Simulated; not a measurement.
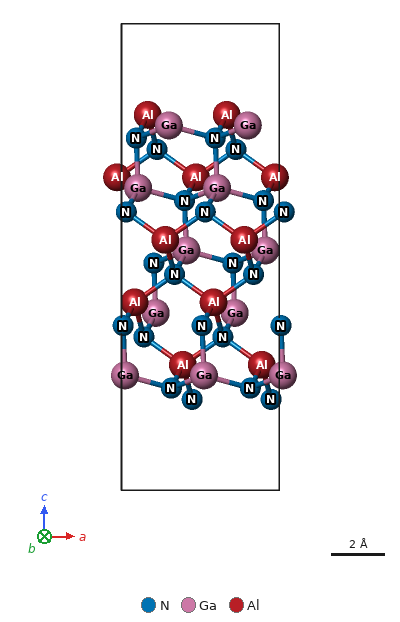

**Figure 1.** The structure (ball-and-stick view of the 2 × 1 repeat of the cell, with the vacuum cut short, along the b axis). An atom can appear more than once, as a periodic image.

## AlGaN$_{2}$: single-point calculation (part 1 of 2)

The run: single-point calculation of AlGaN$_{2}$ (slab, 20 atoms in the cell). Method and program: DFT PBEsol, scalar-relativistic, plane waves, PAW, no spin polarisation.

The structure derives from a Materials Project entry. It belongs to a series of runs on one base structure; here: (0 1 1) slab cut from the bulk. Figures and captions count atoms from 1; the log counts them from 0 in places.

## The input
```yaml
crystal:
  lattice:
    - [3.1466768016, 0.0, 0.0]
    - [-1.5733384008, 5.779199531, 0.0]
    - [0.0, 0.0, 25.9429393316]
  atoms:
    - { symbol: "N", position: [0.895535644, 0.7910712881, 0.2890960004] }
    - { symbol: "N", position: [0.632663303, 0.265326606, 0.3058820792] }
    - { symbol: Ga, position: [0.0450948382, 0.0901896765, 0.3247258195] }
    - { symbol: Al, position: [0.7774701018, 0.5549402036, 0.3403797245] }
    - { symbol: "N", position: [0.2843624287, 0.5687248574, 0.3817270692] }
    - { symbol: "N", position: [0.0214900877, 0.0429801753, 0.3985131479] }
    - { symbol: Ga, position: [0.4339216229, 0.8678432459, 0.4173568883] }
    - { symbol: Al, position: [0.1662968865, 0.3325937729, 0.4330107933] }
    - { symbol: "N", position: [0.6731892134, 0.3463784268, 0.4743581379] }
    - { symbol: "N", position: [0.4103168724, 0.8206337447, 0.4911442167] }
    - { symbol: Ga, position: [0.8227484076, 0.6454968152, 0.509987957] }
    - { symbol: Al, position: [0.5551236711, 0.1102473423, 0.5256418621] }
    - { symbol: "N", position: [0.0620159981, 0.1240319962, 0.5669892067] }
    - { symbol: "N", position: [0.799143657, 0.5982873141, 0.5837752854] }
    - { symbol: Ga, position: [0.2115751923, 0.4231503846, 0.6026190258] }
    - { symbol: Al, position: [0.9439504558, 0.8879009117, 0.6182729308] }
    - { symbol: "N", position: [0.4508427828, 0.9016855656, 0.6596202755] }
    - { symbol: "N", position: [0.1879704417, 0.3759408835, 0.6764063542] }
    - { symbol: Ga, position: [0.600401977, 0.200803954, 0.6952500946] }
    - { symbol: Al, position: [0.3327772405, 0.665554481, 0.7109039996] }
basis:
  ecutwfc: 420
kpoints:
  mp_grid: { grid: [9, 5, 1] }
hamiltonian:
  xc: pbesol
scf:
  occupations: { method: gaussian, width: 0.05 }
output:
  forces: true
  stress: true
  eigenvalues: true
  write_density: true
  write_potential: true
  elf: true
  volumetric_format: npy
efield:
  axis: 3
  dipole_correction: true
  ramp_width: 0.04
```

Command:
```bash
dft run input.yaml --threads 2 --pin off --max-ram 5120MiB --backend cpu --events-out ev --progress --plain --runs-dir out
```

## What the program printed
```
Warning: crystal.symmetry: narrowed to the stabiliser of the k-point mesh — unitary ops 2 → 1; excluded 1 operation that carries a point of the 9×5×1 mesh (shift [0, 0, 0]) off the mesh (the run samples exactly the mesh kpoints.mp_grid names, as under crystal.symmetry.detect: false, and its converged state has the mesh's symmetry, not the crystal's; ε∞, the Born charges and the force constants of a linear response (`dielectric:` by the response, `phonons.method: dfpt`) are averaged over those of the crystal's operations that the state keeps within a tolerance, where `mesh_tensors`, `unaveraged_element` or `gamma_mean_max_change_ev_ang2` stands beside them; a row that `dielectric.field_direction` solves alone is averaged likewise, with nothing beside; a Γ-centred mesh of equal divisions is mapped onto itself by every operation and keeps the whole group, as does a half-shifted one under kpoints.further_shifts: images)
Engine: dft, x86_64-unknown-linux-gnu
Pseudopotentials: kind: paw
Pseudopotential: N, paw, valence charge 5, recommended cutoff 420 eV (normal), N.paw
Pseudopotential: Ga, paw, valence charge 13, recommended cutoff 420 eV (normal), Ga.paw
Pseudopotential: Al, paw, valence charge 3, recommended cutoff 420 eV (normal), Al.paw
Functional definition: PBEsol
  exchange = pbesol_x
  correlation = pbesol_c
Crystal: 20 atoms, lattice volume = 471.779 Å³
Basis set: ecut = 420 eV, 9193 PW (Γ), exchange–correlation on 48×90×360 points (8 copies of the dense FFT grid, shifted against one another)
Bands: 85, of which v1, the nominal top of the filled ones, is band 65 counted from 1 (64 counted from 0)
Symmetry: 1 space group operations
k-points: 23 of 45 (time reversal used)
Non-local potential: N, projectors of the file, l = 0: 2, l = 1: 2, l = 2: 1
Non-local potential: Ga, projectors of the file, l = 0: 2, l = 1: 2, l = 2: 3, l = 3: 1
Non-local potential: Al, projectors of the file, l = 0: 2, l = 1: 2, l = 2: 1
PAW form: soft (Blöchl's): semilocal exchange-correlation on the pseudo side does not see the compensation charge
PAW frozen core: N, regenerated for the run's functional, and the local potential with it (the file was generated under x = pbe(κ = 0.804, μ = 0.2195149727645171), c = pbe(β = 0.06672455060314922))
PAW frozen core: Ga, regenerated for the run's functional, and the local potential with it (the file was generated under x = pbe(κ = 0.804, μ = 0.2195149727645171), c = pbe(β = 0.06672455060314922))
PAW frozen core: Al, regenerated for the run's functional, and the local potential with it (the file was generated under x = pbe(κ = 0.804, μ = 0.2195149727645171), c = pbe(β = 0.06672455060314922))
PAW one-centre angular grid: N, 110 points (default); XC on 64 Gauss nodes
PAW one-centre angular grid: Ga, 590 points (default); XC on 64 Gauss nodes
PAW one-centre angular grid: Al, 110 points (default); XC on 64 Gauss nodes
Initial density: superposition of atomic densities (neutral atoms: chi_scale 0, normalization atom), corrected by the library's trained network
Initial wavefunctions: pseudopotential atomic-orbital guess
Functional: x = pbesol(κ = 0.804, μ = 0.12345679012345678), c = pbesol(β = 0.046)
SCF iter   1: F=—  HF=-25133.327981 eV  |F-HF|=—  |Δ(HF+E_count)|=         —  Δρ=1.11e-2  dr2=9.59e0  ethr=1.77e-3  p=0.323 e·Å  D=1.24e-1 V/Å  ΔV_dip=-3.22 eV  dr2_dipole=7.33e0  V_vac-E_F(+/−)=4.66/7.88 eV  ⟨swp⟩=7.4  Hψ=9023  notcnv=0  defer=229
efield: sawtooth ramp at fractional position 0.9800 (placed from the atoms, in the widest stretch of the axis that holds none; the zero of the levels goes with the place), width 0.0400; the density the first Hamiltonian is built on has a dipole p = 0.323 e·Å; the dipole correction subtracts the counter field D = 1.24e-1 V/Å, which shifts the + side's vacuum level by -3.22 eV against the − side's; the planar-averaged density in the ramp window peaks in size at 2.7e-5 e/Å³
preconditioner: auto → LDOS  [metal: Δε(μ)=0.022 eV  Ē_g=14.450 eV  σ=0.050 eV  W_gap=0.24  n_scr=82 (ndim 8)  ℏωp=19.5 eV  f_vac=0.471  D(μ)=9.83/eV (n_scr^D=42)  β→1.0]
SCF iter   2: F=—  HF=-25149.189086 eV  |F-HF|=—  |Δ(HF+E_count)|=    1.59e1  Δρ=8.55e-2  dr2=8.46e2  ethr=1.77e-3  p=0.913 e·Å  D=3.50e-1 V/Å  ΔV_dip=-9.08 eV  dr2_dipole=7.06e2  V_vac-E_F(+/−)=-0.01/9.07 eV  ⟨swp⟩=4.5  Hψ=3444  notcnv=0  defer=296  recentre
SCF iter   3: F=—  HF=-25133.194046 eV  |F-HF|=—  |Δ(HF+E_count)|=    1.60e1  Δρ=8.52e-3  dr2=6.23e0  ethr=1.77e-3  p=0.342 e·Å  D=1.31e-1 V/Å  ΔV_dip=-3.41 eV  dr2_dipole=4.82e0  V_vac-E_F(+/−)=4.52/7.92 eV  ⟨swp⟩=3.6  Hψ=3177  notcnv=0  defer=295
SCF iter   4: F=—  HF=-25133.236198 eV  |F-HF|=—  |Δ(HF+E_count)|=   4.22e-2  Δρ=1.55e-2  dr2=1.25e1  ethr=1.77e-3  p=0.389 e·Å  D=1.49e-1 V/Å  ΔV_dip=-3.88 eV  dr2_dipole=9.44e0  V_vac-E_F(+/−)=4.23/8.11 eV  ⟨swp⟩=1.6  Hψ=2281  notcnv=0  defer=285
SCF iter   5: F=—  HF=-25133.122618 eV  |F-HF|=—  |Δ(HF+E_count)|=   1.14e-1  Δρ=7.46e-3  dr2=1.33e0  ethr=1.77e-3  p=0.374 e·Å  D=1.43e-1 V/Å  ΔV_dip=-3.72 eV  dr2_dipole=7.93e-1  V_vac-E_F(+/−)=4.37/8.09 eV  ⟨swp⟩=1.1  Hψ=1709  notcnv=0  defer=284
SCF iter   6: F=—  HF=-25133.242494 eV  |F-HF|=—  |Δ(HF+E_count)|=   1.20e-1  Δρ=1.04e-2  dr2=9.38e0  ethr=1.02e-3  p=0.346 e·Å  D=1.33e-1 V/Å  ΔV_dip=-3.44 eV  dr2_dipole=7.22e0  V_vac-E_F(+/−)=4.66/8.10 eV  ⟨swp⟩=1.9  Hψ=2193  notcnv=0  defer=286  recentre
SCF iter   7: F=—  HF=-25133.108201 eV  |F-HF|=—  |Δ(HF+E_count)|=   1.34e-1  Δρ=4.80e-3  dr2=6.42e-1  ethr=1.02e-3  p=0.367 e·Å  D=1.41e-1 V/Å  ΔV_dip=-3.65 eV  dr2_dipole=4.04e-1  V_vac-E_F(+/−)=4.49/8.14 eV  ⟨swp⟩=1.9  Hψ=2129  notcnv=0  defer=284
SCF iter   8: F=—  HF=-25133.103314 eV  |F-HF|=—  |Δ(HF+E_count)|=   4.89e-3  Δρ=3.43e-3  dr2=3.06e-1  ethr=4.94e-4  p=0.363 e·Å  D=1.39e-1 V/Å  ΔV_dip=-3.61 eV  dr2_dipole=1.99e-1  V_vac-E_F(+/−)=4.55/8.16 eV  ⟨swp⟩=1.4  Hψ=2193  notcnv=0  defer=285
SCF iter   9: F=—  HF=-25133.113671 eV  |F-HF|=—  |Δ(HF+E_count)|=   1.04e-2  Δρ=4.59e-3  dr2=2.17e0  ethr=2.36e-4  p=0.356 e·Å  D=1.37e-1 V/Å  ΔV_dip=-3.54 eV  dr2_dipole=1.67e0  V_vac-E_F(+/−)=4.63/8.18 eV  ⟨swp⟩=1.9  Hψ=2323  notcnv=0  defer=286  recentre
SCF iter  10: F=—  HF=-25133.118293 eV  |F-HF|=—  |Δ(HF+E_count)|=   4.62e-3  Δρ=5.13e-3  dr2=1.84e0  ethr=2.36e-4  p=0.361 e·Å  D=1.39e-1 V/Å  ΔV_dip=-3.59 eV  dr2_dipole=1.43e0  V_vac-E_F(+/−)=4.63/8.22 eV  ⟨swp⟩=1.9  Hψ=1752  notcnv=0  defer=286
SCF iter  11: F=—  HF=-25133.105329 eV  |F-HF|=—  |Δ(HF+E_count)|=   1.30e-2  Δρ=3.26e-3  dr2=6.60e-1  ethr=2.36e-4  p=0.360 e·Å  D=1.38e-1 V/Å  ΔV_dip=-3.58 eV  dr2_dipole=5.04e-1  V_vac-E_F(+/−)=4.63/8.22 eV  ⟨swp⟩=1.0  Hψ=2177  notcnv=0  defer=292
SCF iter  12: F=—  HF=-25133.101383 eV  |F-HF|=—  |Δ(HF+E_count)|=   3.95e-3  Δρ=5.06e-4  dr2=1.74e-2  ethr=2.36e-4  p=0.358 e·Å  D=1.37e-1 V/Å  ΔV_dip=-3.56 eV  dr2_dipole=1.06e-2  V_vac-E_F(+/−)=4.66/8.21 eV  ⟨swp⟩=1.0  Hψ=1735  notcnv=0  defer=292
SCF iter  13: F=—  HF=-25133.102354 eV  |F-HF|=—  |Δ(HF+E_count)|=   9.71e-4  Δρ=1.79e-3  dr2=2.11e-1  ethr=1.34e-5  p=0.360 e·Å  D=1.38e-1 V/Å  ΔV_dip=-3.58 eV  dr2_dipole=1.65e-1  V_vac-E_F(+/−)=4.65/8.23 eV  ⟨swp⟩=1.0  Hψ=1659  notcnv=0  defer=292
SCF iter  14: F=—  HF=-25133.101757 eV  |F-HF|=—  |Δ(HF+E_count)|=   5.97e-4  Δρ=9.59e-4  dr2=8.91e-2  ethr=1.34e-5  p=0.359 e·Å  D=1.38e-1 V/Å  ΔV_dip=-3.57 eV  dr2_dipole=6.47e-2  V_vac-E_F(+/−)=4.65/8.22 eV  ⟨swp⟩=1.0  Hψ=1658  notcnv=0  defer=292
SCF iter  15: F=—  HF=-25133.101245 eV  |F-HF|=—  |Δ(HF+E_count)|=   5.12e-4  Δρ=5.63e-4  dr2=1.37e-2  ethr=1.34e-5  p=0.359 e·Å  D=1.38e-1 V/Å  ΔV_dip=-3.58 eV  dr2_dipole=1.06e-2  V_vac-E_F(+/−)=4.64/8.22 eV  ⟨swp⟩=1.0  Hψ=1674  notcnv=0  defer=292
SCF iter  16: F=—  HF=-25133.101367 eV  |F-HF|=—  |Δ(HF+E_count)|=   1.21e-4  Δρ=7.53e-4  dr2=3.53e-2  ethr=1.05e-5  p=0.359 e·Å  D=1.38e-1 V/Å  ΔV_dip=-3.57 eV  dr2_dipole=2.73e-2  V_vac-E_F(+/−)=4.64/8.21 eV  ⟨swp⟩=1.0  Hψ=1661  notcnv=0  defer=292  recentre
SCF iter  17: F=—  HF=-25133.101356 eV  |F-HF|=—  |Δ(HF+E_count)|=   1.07e-5  Δρ=6.78e-4  dr2=3.16e-2  ethr=1.05e-5  p=0.359 e·Å  D=1.38e-1 V/Å  ΔV_dip=-3.57 eV  dr2_dipole=2.44e-2  V_vac-E_F(+/−)=4.64/8.21 eV  ⟨swp⟩=1.0  Hψ=1662  notcnv=0  defer=292
SCF iter  18: F=—  HF=-25133.101246 eV  |F-HF|=—  |Δ(HF+E_count)|=   1.10e-4  Δρ=4.63e-4  dr2=1.52e-2  ethr=1.05e-5  p=0.359 e·Å  D=1.38e-1 V/Å  ΔV_dip=-3.57 eV  dr2_dipole=1.17e-2  V_vac-E_F(+/−)=4.64/8.20 eV  ⟨swp⟩=1.0  Hψ=1659  notcnv=0  defer=292
SCF iter  19: F=—  HF=-25133.101149 eV  |F-HF|=—  |Δ(HF+E_count)|=   9.71e-5  Δρ=7.97e-5  dr2=1.98e-4  ethr=1.05e-5  p=0.358 e·Å  D=1.37e-1 V/Å  ΔV_dip=-3.56 eV  dr2_dipole=1.33e-4  V_vac-E_F(+/−)=4.64/8.20 eV  ⟨swp⟩=1.0  Hψ=1659  notcnv=0  defer=292
SCF iter  20: F=—  HF=-25133.101151 eV  |F-HF|=—  |Δ(HF+E_count)|=   1.50e-6  Δρ=2.65e-5  dr2=8.50e-6  ethr=1.52e-7  p=0.358 e·Å  D=1.37e-1 V/Å  ΔV_dip=-3.56 eV  dr2_dipole=3.38e-6  V_vac-E_F(+/−)=4.64/8.20 eV  ⟨swp⟩=2.0  Hψ=1844  notcnv=0  defer=292
SCF iter  21: F=—  HF=-25133.101134 eV  |F-HF|=—  |Δ(HF+E_count)|=   1.69e-5  Δρ=1.97e-5  dr2=7.47e-6  ethr=6.54e-9  p=0.358 e·Å  D=1.37e-1 V/Å  ΔV_dip=-3.56 eV  dr2_dipole=3.01e-6  V_vac-E_F(+/−)=4.64/8.20 eV  ⟨swp⟩=2.0  Hψ=2477  notcnv=0  defer=292
SCF iter  22: F=—  HF=-25133.101135 eV  |F-HF|=—  |Δ(HF+E_count)|=   8.73e-7  Δρ=1.44e-5  dr2=1.81e-6  ethr=5.74e-9  p=0.358 e·Å  D=1.37e-1 V/Å  ΔV_dip=-3.56 eV  dr2_dipole=3.88e-10  V_vac-E_F(+/−)=4.64/8.20 eV  ⟨swp⟩=1.4  Hψ=1681  notcnv=0  defer=292
SCF iter  23: F=—  HF=-25133.101135 eV  |F-HF|=—  |Δ(HF+E_count)|=   1.01e-8  Δρ=1.01e-5  dr2=1.55e-6  ethr=1.40e-9  p=0.358 e·Å  D=1.37e-1 V/Å  ΔV_dip=-3.56 eV  dr2_dipole=8.61e-7  V_vac-E_F(+/−)=4.64/8.20 eV  ⟨swp⟩=2.0  Hψ=1778  notcnv=0  defer=292
SCF iter  24: F=—  HF=-25133.101135 eV  |F-HF|=—  |Δ(HF+E_count)|=   1.99e-7  Δρ=7.31e-6  dr2=8.96e-7  ethr=1.20e-9  p=0.358 e·Å  D=1.37e-1 V/Å  ΔV_dip=-3.56 eV  dr2_dipole=4.81e-7  V_vac-E_F(+/−)=4.64/8.20 eV  ⟨swp⟩=1.0  Hψ=1658  notcnv=0  defer=292
SCF iter  25: F=—  HF=-25133.101135 eV  |F-HF|=—  |Δ(HF+E_count)|=   1.54e-7  Δρ=3.97e-6  dr2=2.33e-7  ethr=6.90e-10  p=0.358 e·Å  D=1.37e-1 V/Å  ΔV_dip=-3.56 eV  dr2_dipole=4.83e-8  V_vac-E_F(+/−)=4.64/8.20 eV  ⟨swp⟩=1.3  Hψ=1683  notcnv=0  defer=292
SCF iter  26: F=-25133.101135 eV  HF=-25133.101135 eV  |F-HF|=3.41e-8  |Δ(HF+E_count)|=   5.06e-8  Δρ=1.66e-6  dr2=4.66e-8  ethr=7.69e-11  p=0.358 e·Å  D=1.37e-1 V/Å  ΔV_dip=-3.56 eV  dr2_dipole=3.86e-9  V_vac-E_F(+/−)=4.64/8.20 eV  ⟨swp⟩=26.0  Hψ=19963  notcnv=0
SCF 1 converged in 26 iterations: F = -25133.101135 eV  dr2 = 4.66e-8
  greatest PAW one-centre occupation: 0.995 electrons in one spin orbital (limit 2), on the Ga atom at site 18 (counted from 0), in its partial waves of l = 2
```

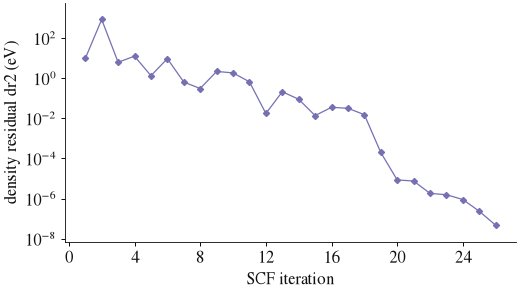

**Figure 2.** Convergence of the self-consistent field: density residual dr2 against the SCF iteration. The residual falls unevenly and jumps up by a factor of two or more 6 times on the way down.

Cost: the PBEsol single point behind this (20 atoms in its input) took 71 s on 2 threads of Intel Xeon Platinum 8375C (Ice Lake), with a peak memory of 1.2 GiB. The host was shared, so the time is rough. The program was a development build.
